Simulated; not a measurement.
A point defect in BaTiO3. A set of calculations on one system.

Supercell: a = 8.01 Å, b = 8.01 Å, c = 8.01 Å, α = 90.00°, β = 90.00°, γ = 90.00°.

These are results of an electronic-structure code, DFT PBE, scalar-relativistic, plane waves, PAW, not measurements.

Core electrons are frozen (PAW), so the maps are meaningful between the atoms, not at the nuclei.

## 1. The defect

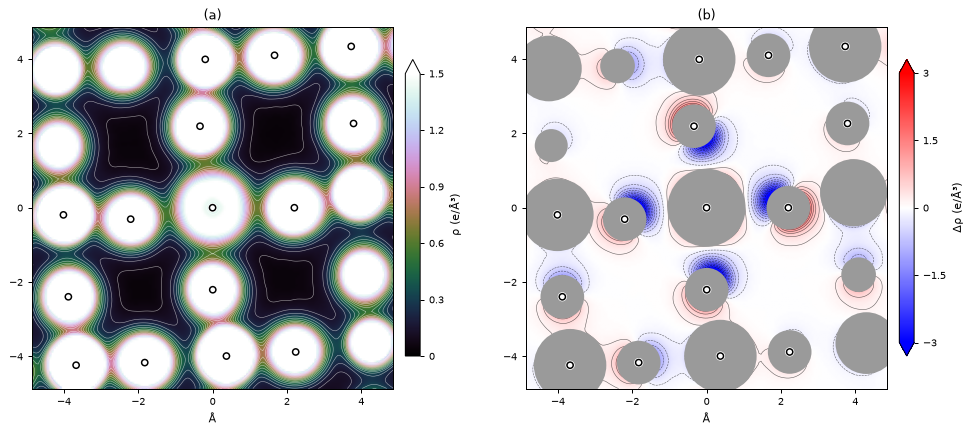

A point defect in BaTiO3, in a 40-site supercell (relaxed): (a) valence pseudo-density and (b) its difference from the perfect crystal, on a plane through the defect site (centre) and two of its neighbours; periodic copies of the defect may show near the edges. Circles mark nuclei; grey discs cover the cores in (b).

Host space group Pm-3m; k mesh 2×2×2, Gaussian smearing of 0.05 eV; spin-polarised. Periodic copies of the defect are only 8.0 Å apart, so its states may overlap. The defect started at one place with small seeded moments; other sites and spin states weren't tried.

Which defect is it: La on a titanium site, a barium vacancy or interstitial Li?

La on a titanium site: the site holds an atom whose density differs from that of its host twins. Counted by group (filled d shells left out), the cell holds 1 valence electron fewer than the perfect one.

## 2. Spin

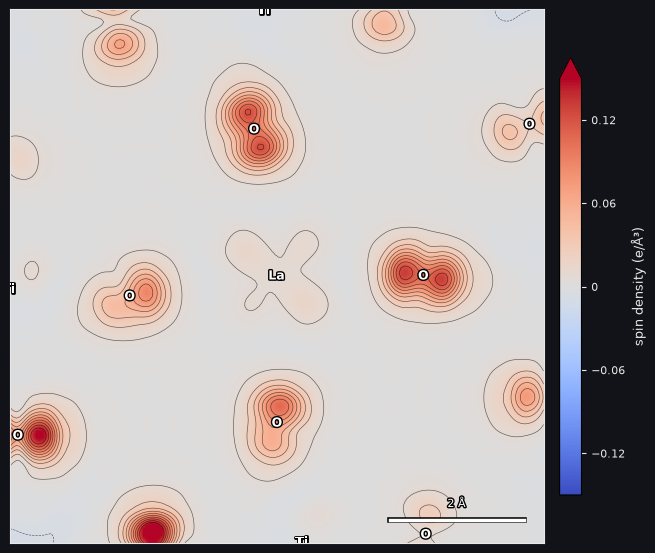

*La on a titanium site in BaTiO3 (40-site supercell, relaxed). Spin density (up less down): a map on a plane through the defect site (centre) and two of its neighbours; periodic copies of the defect may show near the edges.*

How large is the moment, and where does it sit?

The supercell carries 1.0 μB.
The unpaired spin is partly localised: about 20 % of it stands above the even share that like atoms far from the site hold, and about 45 % lies on the seven atoms within 2.3 Å of the site, out of 40.
Shares are sums over atomic cells sized by the Bader volumes.
Semilocal functionals spread out holes in oxides and halides, where they can trap themselves on one or two anions.

## 3. Changing the charge

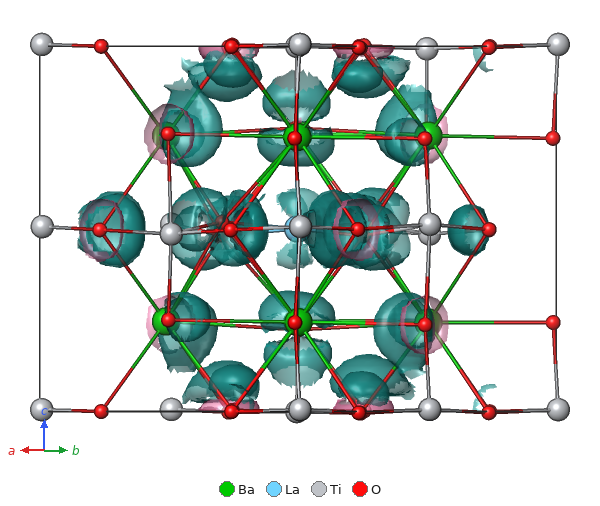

La on a titanium site in BaTiO3 (40-site supercell, charge −1 at the neutral defect's positions). Change of density from the neutral defect, for each electron added, positive where density is gained: teal surfaces at +0.004 and pink ones at −0.004 1/Å³, in the supercell (defect at the centre) seen along [110] (the regions close to the nuclei are left out). Cores are masked to 1.0 Å (Ba), 1.0 Å (La), 1.0 Å (Ti) and 0.6 Å (O).

Host space group Pm-3m; k mesh 2×2×2, Gaussian smearing of 0.05 eV; spin-polarised; the charge is compensated by a uniform background, with no correction for the cell's size. Periodic copies of the defect are only 8.0 Å apart, so its states may overlap. The defect started at one place with small seeded moments; other sites and spin states weren't tried.

Does the defect hold the charge?

The map is the change of the whole density, so it holds the host's screening as well as the carrier: about 10 % of it stands above the even share that like atoms far from the site hold, and about 25 % lies on the seven atoms within 2.3 Å of the site, out of 40.
Shares are sums over atomic cells sized by the Bader volumes.
The moment goes from 1.0 to 0.0 μB.
The moment changes by about one μB, so the electron added is of one spin; this alone doesn't say whether it belongs to the defect or to a host band.
The neutral cell has no gap at its Fermi level: its highest electrons sit in a partly filled band, so moments needn't be whole; PBE's narrow gaps, its spreading of carriers and the small cell can add to this.

Run times: 100 s (neutral defect), 2.9 s (perfect supercell) and 95 s (charged defect), on 4 threads of Intel(R) Xeon(R) 6975P-C (Granite Rapids), on a shared host.
